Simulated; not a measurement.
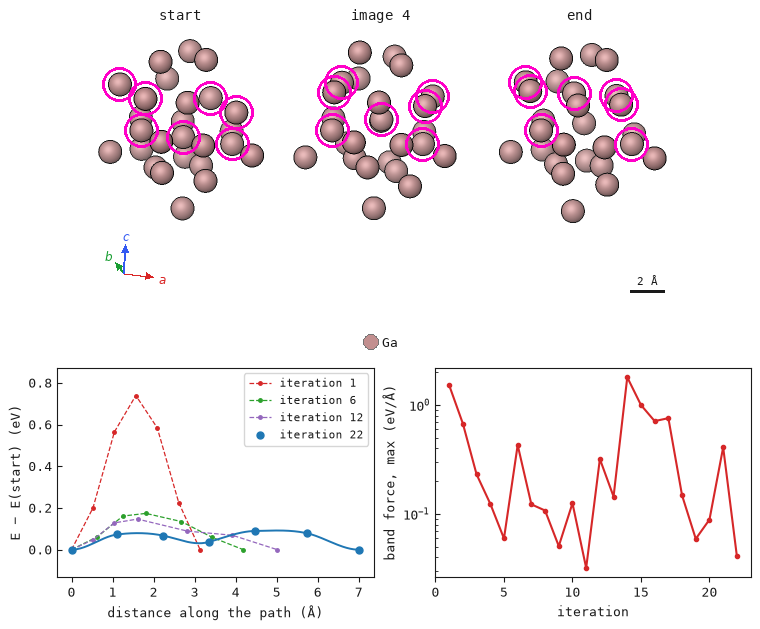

A search for the minimum-energy path of a defect cell of composition Ga with a Ga vacancy (11 atoms in the cell) by the nudged elastic band. Images are numbered from 0 (start) to 6 (end). The plot follows the band through its iterations. The picture is a spheres-only view of the atoms within 4.9 Å of the middle of the path, seen slightly off an axis. The atoms that move most are ringed.

The calculation used DFT, PAW plane waves, PBE. Run with plane-wave cutoff 420 eV; k-point mesh 3 × 3 × 2; Fermi-Dirac smearing 0.05 eV; 5 movable images; climbing image; force threshold 0.1 eV/Å; iteration limit 40.

Did the band converge, and can the barrier be trusted?

The run is converged, with reservations. The band converged in 22 iterations. The largest component of the band force went from 1.5 to 0.041 eV/Å. The climbing image converged on the top of the path. Its curvatures weren't checked. The force threshold of 0.1 eV/Å is loose, so the barrier is approximate. The first iteration put the highest image at 0.739 eV. The barrier is about 0.090 eV in both directions, with image 4 at the top; the ends have the same energy. The profile has 2 maxima (images 1, 4) with a dip at image 3 (+0.037 eV), so the process runs in steps.

Limits of the set-up: the periodic images lie only 5.7 Å apart, so the values are limited by the cell's size.

The run took 8.8 min on 4 threads of Intel(R) Xeon(R) Platinum 8375C CPU @ 2.90GHz (Ice Lake) (shared host), peak memory 1.3 GiB.
